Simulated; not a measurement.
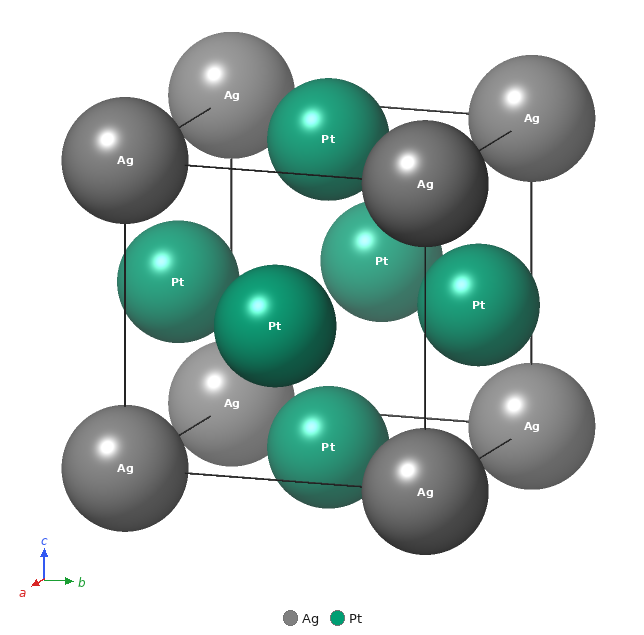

A spheres-only rendering, viewed slightly off an axis. The unit cell is outlined; an atom on or near a face, edge or corner is repeated at each equivalent position.

Characterise what is shown.

- The structure is one of AgPt$_{3}$.
- Strictly the space group is P4/mmm (No. 123, within 0.01 Å). It is a distorted form of a primitive cubic structure, space group Pm-3m (No. 221) within 0.25 Å: Cu₃Au (L1₂) type.
- The cell holds 4 atoms (1 Ag, 3 Pt), Z = 1.
- Ag is linked to twelve Pt in a cuboctahedral arrangement. Each Pt atom is coordinated by eight Pt and four Ag in a cuboctahedral arrangement.

The model was built from a structure as deposited in the Crystallography Open Database. The cell was then strained or its atoms displaced on purpose. A calculation with the program used it as input.

Run time: the run behind this (4 atoms in its input) took 5.8 s (wall time) on one thread of Intel Xeon 6975P-C (Granite Rapids), with a peak memory of 0.52 GiB. The host was shared with other jobs. The program was a development build.
